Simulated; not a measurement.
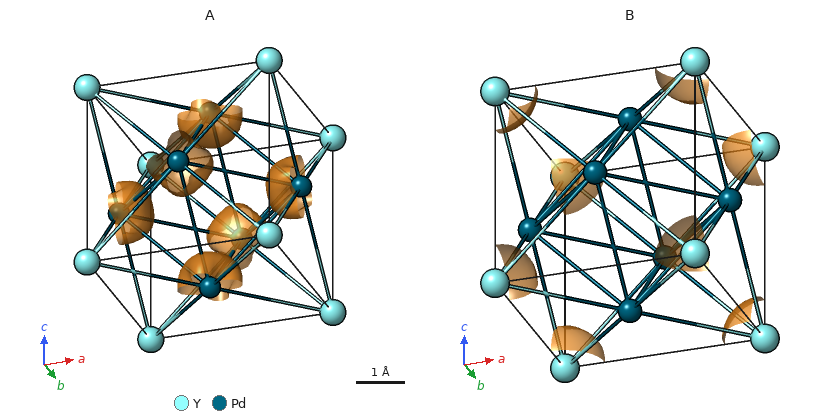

YPd3: densities of the states in two energy windows, as isosurfaces (each at a level of its own) in the conventional cell.

Space group Pm-3m; the calculation finds a residual pressure of about 3 GPa at this fixed cell.

The calculation used an electronic-structure code, DFT r2SCAN, scalar-relativistic, plane waves, PAW.

In a PAW calculation such maps are meaningful between the atoms, not at the nuclei.

Match the panels to the energy ranges (zero at the Fermi level): −22.79 to −22.58 eV and −1.2 to 0.0 eV.

Panel A: −1.2 to 0.0 eV, the filled states just under the Fermi level, mainly Pd 4d (85 %) and Y 4d (10 %).
Panel B: −22.79 to −22.58 eV, a separate group of bands (semicore or deep states), mainly Y 4p (over 95 %).
The characters are Löwdin shares on a minimal set of atomic orbitals.

Cost of the run: 16 s on 1 thread of Arm Neoverse N1, on a shared host, peak memory 0.47 GiB.
